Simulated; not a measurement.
## What a change does: single-point calculation on Al3Ni2

System: Al3Ni2 (P3m1, 5 atoms in the cell).
Method of run 1: DFT PBEsol, scalar-relativistic, plane waves, PAW, no spin polarisation.

The structure derives from a Materials Project entry. Text and figures count atoms from 1; the logs count them from 0 in places.

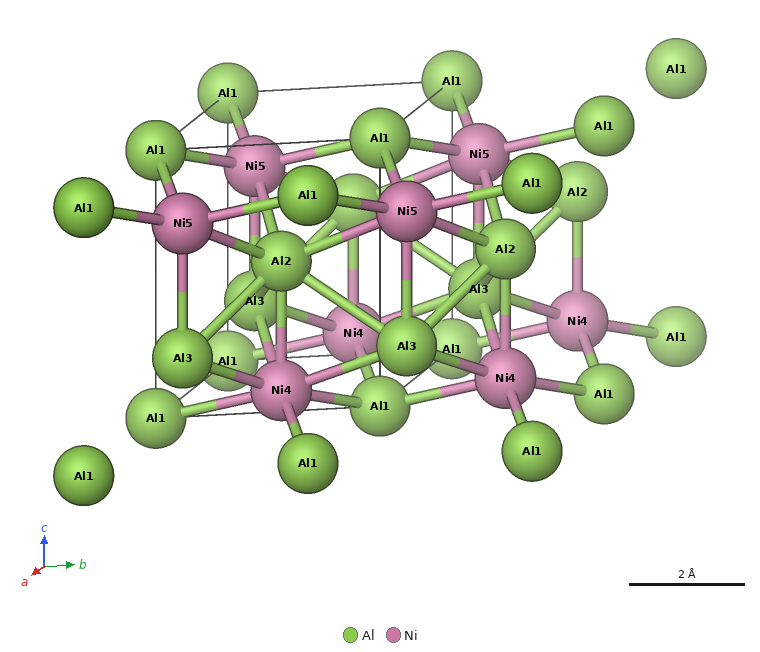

**Figure 1.** The input geometry (ball-and-stick view of the cell of the calculation, repeated 2 × 2 × 1, seen slightly off an axis; atoms are numbered from 1 in the order of the input).

### The input, run 1
```yaml
crystal:
  lattice:
    - [4.0031396383, 0.0, 0.0]
    - [-2.0015698192, 3.4668206217, 0.0]
    - [0.0, 0.0, 4.8594646093]
  atoms:
    - { symbol: Al, position: [0.0, 0.0, 0.0] }
    - { symbol: Al, position: [0.3333333333, 0.6666666667, 0.6272045071] }
    - { symbol: Al, position: [0.6666666667, 0.3333333333, 0.3522170942] }
    - { symbol: Ni, position: [0.3333333333, 0.6666666667, 0.1455709071] }
    - { symbol: Ni, position: [0.6666666667, 0.3333333333, 0.8544290929] }
basis:
  ecutwfc: 420
kpoints:
  mp_grid: { grid: [12, 12, 10] }
hamiltonian:
  xc: pbesol
scf:
  occupations: { method: gaussian, width: 0.15 }
output:
  forces: true
  stress: true
  eigenvalues: true
```

Command:
```bash
dft run input.yaml --threads 1 --pin off --max-ram 2560MiB --backend cpu --events-out ev --progress --plain --runs-dir out
```

Hardware: 1 thread of Arm Neoverse V2, 24 GiB of memory available, shared host.

### Output, shortened to warnings, some set-up lines, iterations and results (run 1)
```
Basis set: ecut = 420 eV, 1325 PW (Γ), exchange–correlation on 54×54×72 points (8 copies of the dense FFT grid, shifted against one another)
Symmetry: 6 space group operations
k-points: 162 of 1440 (time reversal used)
Initial density: superposition of atomic densities (neutral atoms: chi_scale 0, normalization atom), corrected by the library's trained network
[...]
SCF iter   1: F=—  HF=-13186.654820 eV  |F-HF|=—  |Δ(HF+E_count)|=         —  Δρ=1.42e-2  dr2=7.66e-2  ethr=1.77e-3  ⟨swp⟩=6.1  Hψ=20315  notcnv=0
SCF iter   2: F=—  HF=-13186.643595 eV  |F-HF|=—  |Δ(HF+E_count)|=   1.12e-2  Δρ=3.17e-3  dr2=4.74e-3  ethr=1.70e-4  ⟨swp⟩=2.9  Hψ=8373  notcnv=0  defer=16
SCF iter   3: F=—  HF=-13186.642878 eV  |F-HF|=—  |Δ(HF+E_count)|=   7.17e-4  Δρ=8.17e-4  dr2=5.97e-4  ethr=1.05e-5  ⟨swp⟩=1.7  Hψ=6464  notcnv=0  defer=16
SCF iter   4: F=—  HF=-13186.642712 eV  |F-HF|=—  |Δ(HF+E_count)|=   1.65e-4  Δρ=1.51e-4  dr2=2.76e-5  ethr=1.33e-6  ⟨swp⟩=2.0  Hψ=6400  notcnv=0  defer=16
SCF iter   5: F=—  HF=-13186.642657 eV  |F-HF|=—  |Δ(HF+E_count)|=   5.57e-5  Δρ=7.94e-5  dr2=3.49e-6  ethr=6.13e-8  ⟨swp⟩=2.0  Hψ=7019  notcnv=0  defer=16
SCF iter   6: F=—  HF=-13186.642656 eV  |F-HF|=—  |Δ(HF+E_count)|=   3.18e-7  Δρ=2.32e-5  dr2=2.38e-7  ethr=7.75e-9  ⟨swp⟩=2.0  Hψ=6139  notcnv=0  defer=16
SCF iter   7: F=-13186.642656 eV  HF=-13186.642656 eV  |F-HF|=5.99e-8  |Δ(HF+E_count)|=   1.73e-8  Δρ=1.11e-5  dr2=6.82e-8  ethr=2.22e-10  ⟨swp⟩=7.5  Hψ=21616  notcnv=0
SCF 1 converged in 7 iterations: F = -13186.642656 eV  dr2 = 6.82e-8
SCF converged after 7 iterations
Free energy (F): -13186.642656 eV
Harris-Foulkes:  -13186.642656 eV  (|F-HF|=5.99e-8)
Internal energy: -13186.627001 eV  (E = F + TS)
E sigma→0 (E₀):  -13186.634829 eV
Entropy (-TS):   -0.015655 eV (-3.131 meV/atom)
Fermi energy:    11.292256 eV
--- Per-component energies (eV) ---
  E_band       = -760.529641
  E_kinetic    = 645.199481
  E_local      = -10222.451893  (includes V_loc(G=0)·N_el)
  E_nonlocal   = 1301.834167
  E_hartree    = 4443.436934
  E_xc         = -291.299004
  E_vxc        = -311.567217  (∫ρ·V_xc dr)
  E_paw        = -4555.479354  (= ΣΔE_a)
  E_vpaw       = -1060.434944  (= ΣTr[D̂ρ^β])
  E_aug_tail   = 0.001034  (compensation charges beyond the density's cutoff)
  E_ewald      = -4508.320360
  E_core_change = 0.451995  (= ΣΔE_core)
  E_smearing   = -0.015655  (= −TS)
  E_closure    = -0.000000  (closes the sum)
  Σ components = -13186.642656   (vs F -13186.642656, Δ=0.00e0)
--- Forces (eV/Å), atoms counted from 1 ---
  atom   1  Al    -0.00000000     0.00000000    -0.12737579
  atom   2  Al     0.00000000    -0.00000000     1.14242926
  atom   3  Al     0.00000000     0.00000000    -0.23989307
  atom   4  Ni    -0.00000000     0.00000000    -0.57483105
  atom   5  Ni    -0.00000000    -0.00000000    -0.20031997
  max |Σ_I F_I| component: 9.37e-6 eV/Å
--- Stress (GPa, compression-positive) ---
       -0.008692       0.000000       0.000000
       -0.000000      -0.008692      -0.000000
        0.000000      -0.000000       0.049557
  P = ⅓ Tr σ = 0.0107 GPa (0.107 kbar)
```

Run 2 used a changed input.

### The two runs side by side

```tsv
quantity	run 1	run 2
outcome	converged	converged
free energy per atom (eV)	−2637.3285	−2637.3358
energy per atom, smearing taken to zero (eV)	−2637.3270	−2637.3342
gap on the mesh (eV)	0.00	0.00
pressure (GPa)	0.01	−0.08
largest force (eV/Å)	1.142	0.678
SCF iterations	7	7
irreducible k-points	162	162
plane waves at Γ	1325	1325
wall time (shared host)	22 s	23 s
```

Which change of the input explains these differences?

The change (lines with − go, lines with + come):
```diff
-    - { symbol: Al, position: [0.3333333333, 0.6666666667, 0.6272045071] }
+    - { symbol: Al, position: [0.3333333333, 0.6666666667, 0.6354358666] }
```

With the same functional and potentials, run 2 lies 7.3 meV per atom lower. The largest force goes from 1.142 to 0.678 eV/Å. The number of SCF iterations is the same.

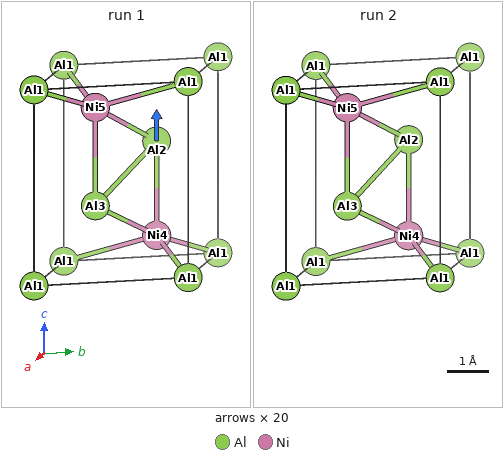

**Figure 2.** The two input geometries at one scale (ball-and-stick view of the cell of the calculation, seen slightly off an axis). The blue arrows on the first give the shifts of the atoms relative to the cell, magnified 20 times. The largest move is that of Al2, 0.040 Å. Ni stays in place. The lattice vectors keep their values. Among the contacts that change: Al2–Ni4 2.340 → 2.380 Å, Al2–Al3 2.670 → 2.690 Å, Al2–Ni5 2.561 → 2.544 Å.

### Output, shortened to warnings, some set-up lines, iterations and results (run 2)
```
Basis set: ecut = 420 eV, 1325 PW (Γ), exchange–correlation on 54×54×72 points (8 copies of the dense FFT grid, shifted against one another)
Symmetry: 6 space group operations
k-points: 162 of 1440 (time reversal used)
Initial density: superposition of atomic densities (neutral atoms: chi_scale 0, normalization atom), corrected by the library's trained network
[...]
SCF iter   1: F=—  HF=-13186.691081 eV  |F-HF|=—  |Δ(HF+E_count)|=         —  Δρ=1.42e-2  dr2=7.67e-2  ethr=1.77e-3  ⟨swp⟩=6.0  Hψ=20267  notcnv=0
SCF iter   2: F=—  HF=-13186.679900 eV  |F-HF|=—  |Δ(HF+E_count)|=   1.12e-2  Δρ=3.13e-3  dr2=4.59e-3  ethr=1.70e-4  ⟨swp⟩=2.9  Hψ=8394  notcnv=0  defer=16
SCF iter   3: F=—  HF=-13186.679221 eV  |F-HF|=—  |Δ(HF+E_count)|=   6.79e-4  Δρ=8.08e-4  dr2=5.66e-4  ethr=1.02e-5  ⟨swp⟩=1.7  Hψ=6431  notcnv=0  defer=16
SCF iter   4: F=—  HF=-13186.679070 eV  |F-HF|=—  |Δ(HF+E_count)|=   1.51e-4  Δρ=1.48e-4  dr2=2.59e-5  ethr=1.26e-6  ⟨swp⟩=2.0  Hψ=6412  notcnv=0  defer=16
SCF iter   5: F=—  HF=-13186.679034 eV  |F-HF|=—  |Δ(HF+E_count)|=   3.59e-5  Δρ=7.51e-5  dr2=3.11e-6  ethr=5.75e-8  ⟨swp⟩=2.0  Hψ=7025  notcnv=0  defer=16
SCF iter   6: F=—  HF=-13186.679034 eV  |F-HF|=—  |Δ(HF+E_count)|=   2.66e-7  Δρ=2.30e-5  dr2=2.38e-7  ethr=6.92e-9  ⟨swp⟩=2.0  Hψ=6164  notcnv=0  defer=16
SCF iter   7: F=-13186.679034 eV  HF=-13186.679034 eV  |F-HF|=4.05e-8  |Δ(HF+E_count)|=   1.44e-8  Δρ=9.19e-6  dr2=4.95e-8  ethr=2.22e-10  ⟨swp⟩=7.5  Hψ=21550  notcnv=0
SCF 1 converged in 7 iterations: F = -13186.679034 eV  dr2 = 4.95e-8
SCF converged after 7 iterations
Free energy (F): -13186.679034 eV
Harris-Foulkes:  -13186.679034 eV  (|F-HF|=4.05e-8)
Internal energy: -13186.663390 eV  (E = F + TS)
E sigma→0 (E₀):  -13186.671212 eV
Entropy (-TS):   -0.015644 eV (-3.129 meV/atom)
Fermi energy:    11.290898 eV
--- Per-component energies (eV) ---
  E_band       = -760.712946
  E_kinetic    = 645.250502
  E_local      = -10227.945661  (includes V_loc(G=0)·N_el)
  E_nonlocal   = 1301.753686
  E_hartree    = 4446.101685
  E_xc         = -291.327682
  E_vxc        = -311.608857  (∫ρ·V_xc dr)
  E_paw        = -4555.441422  (= ΣΔE_a)
  E_vpaw       = -1060.377171  (= ΣTr[D̂ρ^β])
  E_aug_tail   = 0.001033  (compensation charges beyond the density's cutoff)
  E_ewald      = -4505.507525
  E_core_change = 0.451995  (= ΣΔE_core)
  E_smearing   = -0.015644  (= −TS)
  E_closure    = -0.000000  (closes the sum)
  Σ components = -13186.679034   (vs F -13186.679034, Δ=0.00e0)
--- Forces (eV/Å), atoms counted from 1 ---
  atom   1  Al    -0.00000000     0.00000000    -0.07808060
  atom   2  Al    -0.00000000    -0.00000000     0.67797912
  atom   3  Al     0.00000000     0.00000000    -0.13987557
  atom   4  Ni    -0.00000000     0.00000000    -0.33587676
  atom   5  Ni    -0.00000000    -0.00000000    -0.12414482
  max |Σ_I F_I| component: 1.38e-6 eV/Å
--- Stress (GPa, compression-positive) ---
       -0.050127      -0.000000       0.000000
       -0.000000      -0.050127      -0.000000
        0.000000      -0.000000      -0.132431
  P = ⅓ Tr σ = -0.0776 GPa (-0.776 kbar)
```

For both runs: The run has no spin polarisation, so a magnetic state may lie lower.
